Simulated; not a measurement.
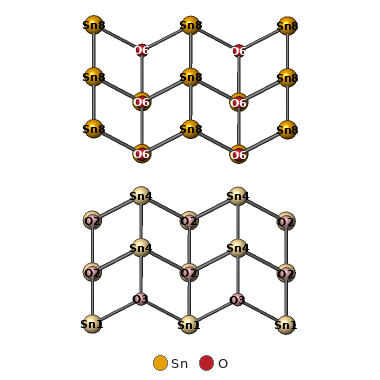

The system is a bilayer of two SnO sheets (8 atoms in the cell); the picture shows the structure at the first grid point; the lower layer is drawn fainter. The upper layer of a bilayer is slid over the lower one; relaxed at each slide: nothing; the origin of the map has Sn5 above Sn4; the distance between the facing planes is held at 4.40 Å. Places are given modulo a cell vector. The map is drawn in real space over the plane of the slide. Grid: 8 × 8 points; 15 points were computed and 49 follow by symmetry. Energies: mJ/m², counted from the lowest grid point. At a held distance the lowest stacking need not be the one that binds best once the distance relaxes. Theory: DFT PBE+D3(BJ), scalar-relativistic, plane waves, PAW. Settings: cutoff 420 eV, k-mesh 7×7×1, gaussian smearing 0.05 eV, no spin polarisation.

Its coordinates:

```xyz
8
Lattice="3.8202 0.0003 0.0000 -0.0003 3.8202 0.0000 0.0000 0.0000 22.2261" Properties=species:S:1:pos:R:3 pbc="T T T"
Sn    3.8196    3.8203    4.5000
O     3.8198    1.9102    5.6815
O     1.9096    3.8201    5.6815
Sn    1.9097    1.9100    6.8630
Sn    1.9097    1.9100   11.2630
O     1.9099   -0.0001   12.4446
O    -0.0004    1.9099   12.4446
Sn   -0.0002   -0.0002   13.6261
```

Range: slide of the upper layer along the first cell vector from 0.000 to 0.875; slide of the upper layer along the second cell vector from 0.000 to 0.875.

**What landscape does the calculation give?**

The lowest grid point is at (4/8, 4/8) of the cell vectors. It is the only kind of minimum in the scanned range. The highest grid point, (0/8, 0/8) of the cell vectors, lies 57.4 mJ/m² above the lowest. On the interpolated surface the easiest way out of the lowest well to its copy in the next cell or period passes a barrier of about 18 mJ/m². Facing atoms of the upper layer at the lowest point: Sn above Sn of a deeper plane, the O behind them above O; at the highest: Sn above Sn, the O behind them above O.

| second ↓, first → | 0/8 | 1/8 | 2/8 | 3/8 | 4/8 | 5/8 | 6/8 | 7/8 |
| --- | --- | --- | --- | --- | --- | --- | --- | --- |
| 7/8 | 51.4 | 45.9 | 33.0 | 20.5 | 15.4 | 20.5 | 33.0 | 45.9 |
| 6/8 | 37.3 | 33.0 | 22.8 | 12.9 | 8.9 | 12.9 | 22.8 | 33.0 |
| 5/8 | 23.6 | 20.5 | 12.9 | 5.6 | 2.6 | 5.6 | 12.9 | 20.5 |
| 4/8 | 18.2 | 15.4 | 8.9 | 2.6 | 0.0 | 2.6 | 8.9 | 15.4 |
| 3/8 | 23.6 | 20.5 | 12.9 | 5.6 | 2.6 | 5.6 | 12.9 | 20.5 |
| 2/8 | 37.3 | 33.0 | 22.8 | 12.9 | 8.9 | 12.9 | 22.8 | 33.0 |
| 1/8 | 51.4 | 45.9 | 33.0 | 20.5 | 15.4 | 20.5 | 33.0 | 45.9 |
| 0/8 | 57.4 | 51.4 | 37.3 | 23.6 | 18.2 | 23.6 | 37.3 | 51.4 |

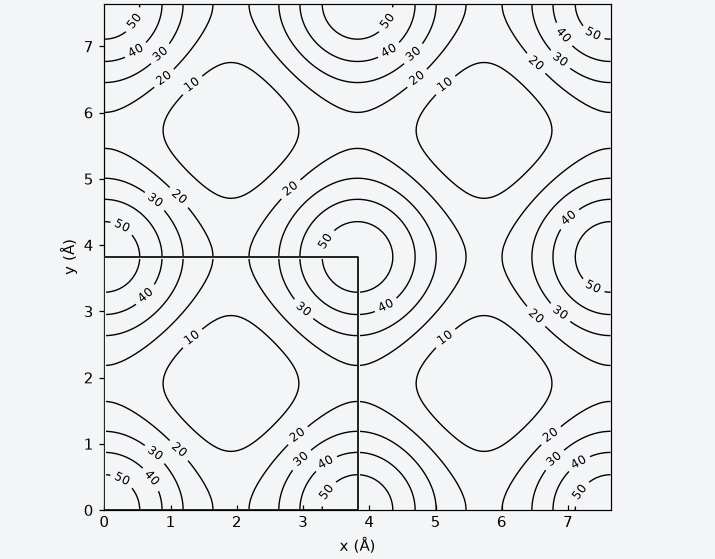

The picture shows contour lines labelled in mJ/m², the outline of one cell of the 2 × 2 shown. Between grid points the surface is interpolated.

The whole map (15 points run) took 3.3 min on 2 threads of Intel(R) Xeon(R) Platinum 8259CL CPU @ 2.50GHz (Skylake/Cascade Lake) (shared host).

PAW datasets: the set soft_1.
